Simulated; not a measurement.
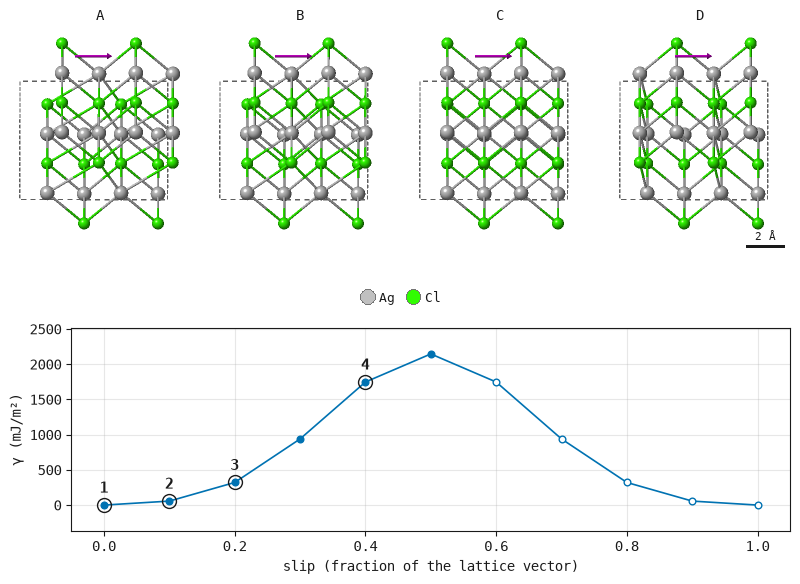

Crystalline AgCl (P2_1/m): the crystal above a cut along the (1 0 0) plane of the conventional cell (between a plane of Ag/Cl below and one of Ag/Cl above, 1.98 Å apart) is slid rigidly by fractions of an in-plane lattice vector 3.97 Å long (a generalised stacking fault). One cut stands in each cell, which starts 11.9 Å high; nothing is relaxed, and the dashed outline marks the cut, the arrow on top the direction of slip. The frames are shuffled; the numbered points of the plot belong to them. Hollow markers are points alike by symmetry, not computed again. Style: ball-and-stick. Shown: the layers on both sides of the cut, obliquely from above.

These are results of DFT PBE, scalar-relativistic, plane waves, PAW, not measurements. Set-up: plane-wave cutoff 420 eV; k-point mesh 7 × 5 × 3; occupations gaussian; smearing width 0.05 eV; no spin polarisation. Energies (free energies at the smearing named) are counted from the relaxed crystal.

Which frame belongs to which numbered point?

Point 1 is frame C (the slip 0.00, 0 mJ/m²); 2 is frame B (the slip 0.10, 57 mJ/m²); 3 is frame A (the slip 0.20, 321 mJ/m²); 4 is frame D (the slip 0.40, 1747 mJ/m²). The curve starts and ends at zero, since a full lattice vector restores the crystal. Its highest computed point is 2146 mJ/m² at slip 0.50, which the unstable stacking-fault energy of this rigid path equals or slightly exceeds. No local minimum shows among the points, so there is no metastable fault on this line. The path is symmetric about half-way. Relaxation across the fault would lower the values.

Cost: 6 of the runs behind this (PBE single point; inputs of 12 atoms) needed 27 to 34 s of wall time each (median 33 s), on 2 threads of Arm Neoverse V1. Launch command: `dft run input.yaml --threads 2 --pin off --max-ram 5120MiB --backend cpu --events-out ev --progress --plain --runs-dir out`. The hosts were shared with other jobs. The program was a development build.
